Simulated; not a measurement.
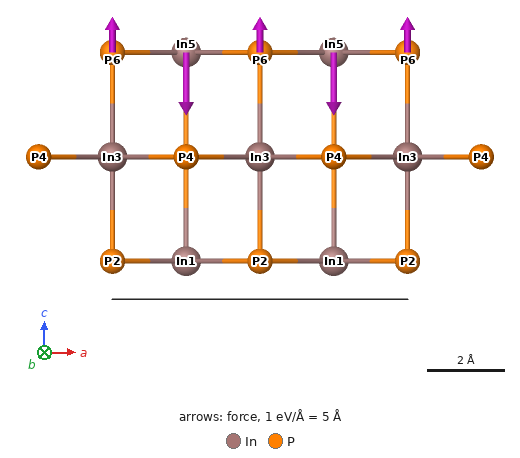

Starting geometry of a slab of composition InP (cut from the Fm-3m phase) with the computed forces as purple arrows. Style: ball-and-stick. Shown: the 2 × 1 repeat of the cell, outlined in the plane, without the vacuum, along the b axis.

Case: clean slab, lower half held. The slab is the (1 0 0) face of InP. 2 atoms are held fixed.

All numbers below come from DFT PBEsol, scalar-relativistic, plane waves, PAW. Settings: plane-wave cutoff 420 eV; k-point mesh 8 × 8 × 1; occupations gaussian; smearing width 0.1 eV; no spin polarisation; dipole correction; atoms relaxed in a fixed cell; force threshold 0.03 eV/Å; at most 70 steps.

Question: What follows when this structure is relaxed?

Answer: It isn't relaxed: the largest force vector, on In5, is 0.33 eV/Å. The atoms end up moving mostly along the starting forces (cosine between the two patterns 0.92). After 2 geometry steps the energy has fallen by 23.4 meV per cell of the calculation. The largest force component goes from 0.33 to 0.0058 eV/Å. The atom that moves furthest is In5 (0.12 Å along the normal (−c)). By element the largest moves are In 0.12 Å, P 0.04 Å. The cell doesn't change. Near-neighbour distances that change, for instance: P4–In5 2.730 → 2.657 Å, In1–P4 2.730 → 2.686 Å, In3–P6 2.730 → 2.755 Å, P2–In3 2.730 → 2.740 Å. Among the angles between lasting bonds that change: P6–In5–P6 180.0° → 173.6°, In5–P6–In5 180.0° → 173.6°, P4–In5–P6 90.0° → 93.2°. The run took 15 s on 2 threads of Intel(R) Xeon(R) 6975P-C (Granite Rapids), with other jobs on the host, peak memory 0.64 GiB.
